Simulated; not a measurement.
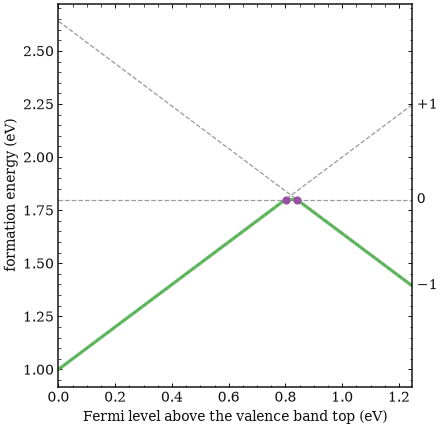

Computed with an electronic-structure code: charge states of a point defect in a periodic supercell, each relaxed, energies over the elements' standard states with the Fermi level at the host's valence band top, point-charge and potential alignment terms added, no band filling term, levels over that top; plane waves with PAW datasets; energies extrapolated to zero smearing. Level: PBE with D3(BJ), allowed.

host atoms in supercell 36; wave cutoff 420 eV; k mesh 2×2×2; occupations Gaussian; smearing width 0.01 eV; k shift (0.5, 0.5, 0.5) (mesh steps); start displacement 0.06 Å; defect kind interstitial; added element H; defect place (0, 0, 0.5) (fraction of the host cell vector); host gap 1.245 eV; static dielectric xx yy zz (14.19, 14.19, 5.3).

Cell as given: a = 3.279 Å, b = 3.279 Å, c = 7.006 Å, α = 90.00°, β = 90.00°, γ = 120.00°; 3 atoms.

Figure. Formation energy of each charge state against the Fermi level for interstitial (added H) in WSe₂. The thick line follows the lowest charge state; the axis spans the host's computed gap.

The stable charge changes at 0.80 eV (+1/0) and 0.84 eV (0/−1) above the valence band top. Of the charges run, the lowest is +1 at the valence band top, +1 at mid-gap and −1 at the conduction band bottom, 1.25 eV higher. With the Fermi level at mid-gap the formation energy is 1.6 eV against the elements' standard states.

Keep in mind: a crossing between the sampled k points may be missed; charged cell in a neutralising background; coarse k mesh; potential alignment in doubt; random start near the defect, other minima possible; small supercell.

Wall time of the runs: PBE+D3(BJ) single point (36 atoms), 14 s on 4 threads of Intel Xeon 6975P-C (Granite Rapids); PBE+D3(BJ) relaxation (3 runs, 37 atoms), 3.1 to 16 min each on 4 threads of AMD EPYC 9R45 (Zen 5). Launch command: `dft run input.yaml --threads 4 --pin off --max-ram 10240MiB --backend cpu --events-out ev --progress --plain --runs-dir out`. Each time covers all that its run computed. The machines were shared, so the times are rough. The program was a development build.
